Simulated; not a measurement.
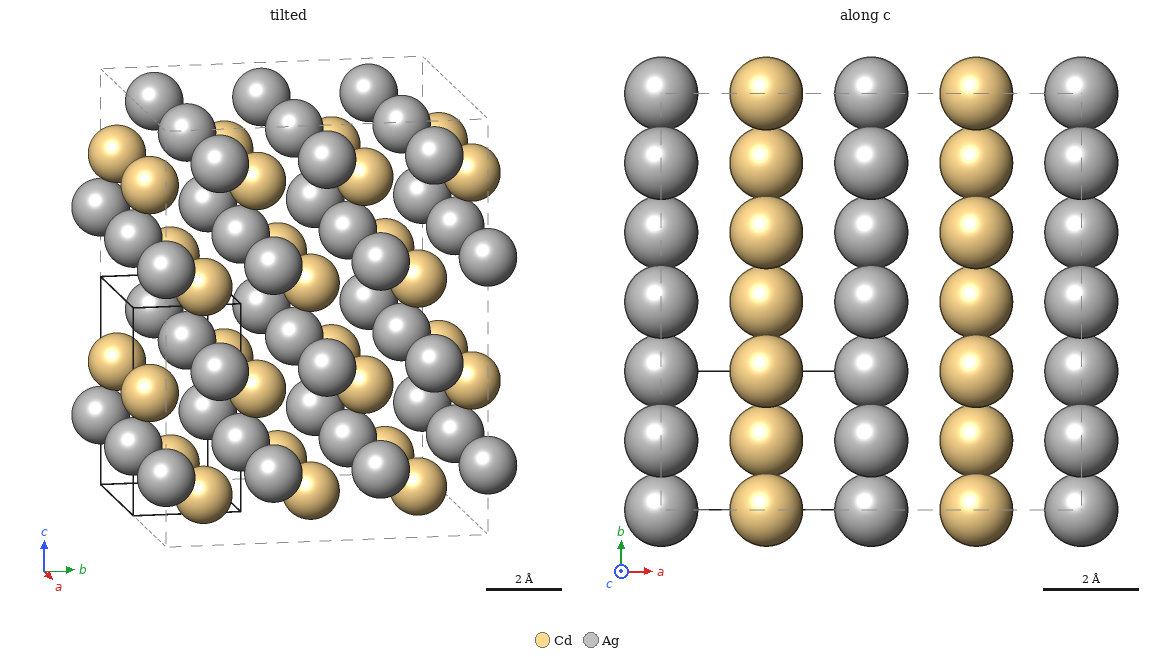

Shown here is a spheres-only view of the crystal, taken slightly off an axis and along the c axis. The solid frame is a single conventional unit cell within a 2×3×2 block.

The solid is CdAg. The lattice is base-centred orthorhombic and the space group Amm2 (No. 38). The cell has 4 atoms, namely 2 Cd, 2 Ag.

The cell started as a structure listed in the Materials Project. The cell was then strained or its atoms displaced on purpose. An electronic-structure calculation with the program was run on it.

Run time: the PBEsol single point behind this (2 atoms in its input) took 15 s of wall time on one thread (processor not recorded). The program was a development build.
